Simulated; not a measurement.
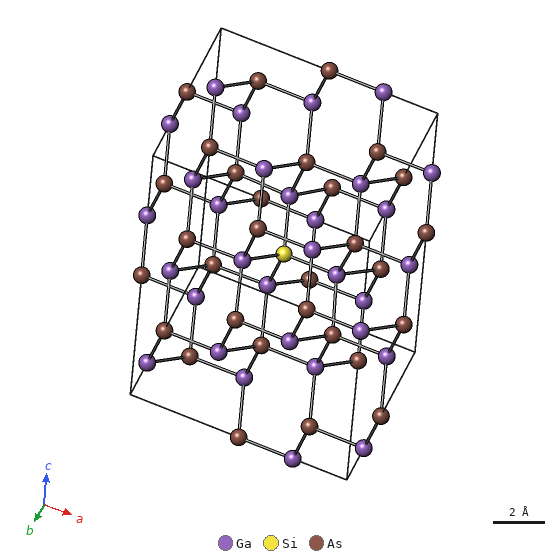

Ball-and-stick drawing of the structure, looking from a general direction. Thin lines show the supercell, with boundary atoms drawn in all their periodic places. The host is GaAs, in a cell of 32 sites, and the cell is neutral.

### How does this supercell depart from the perfect host?

Silicon on an arsenic site (a substitutional impurity). It is bonded to four Ga in a tetrahedral arrangement at about 2.4 Å.

The numbers come from DFT PBEsol, scalar-relativistic, plane waves, PAW, using E_cut = 420 eV, k-point mesh 3×3×3, Gaussian smearing of 0.02 eV, collinear spins.

### Does the defective cell carry a moment?

No net moment in this solution.

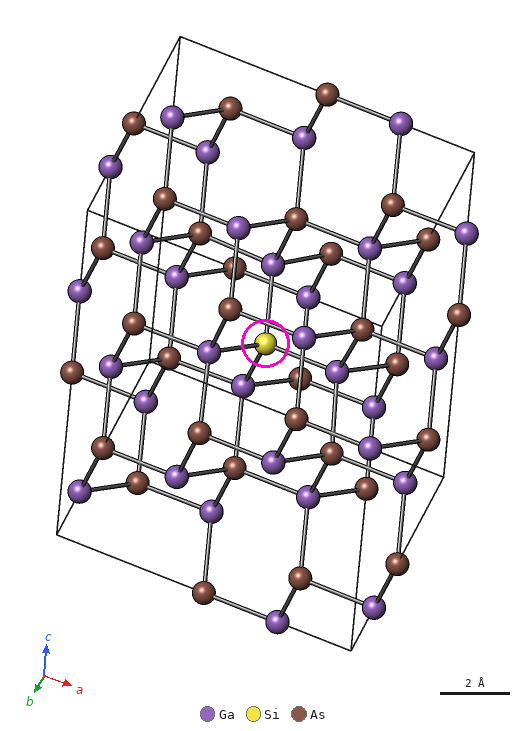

The same cell with a ring at the defect's site.

The atoms were relaxed in the host's cell with the program, DFT PBEsol, scalar-relativistic, plane waves, PAW.

The PBEsol relaxation behind this (32 atoms in its input) took 22 min of wall time on 4 threads of Intel Xeon at 2.1 GHz (Emerald Rapids), with a peak memory of 5.9 GiB. The machine was shared, and the program was a development build.
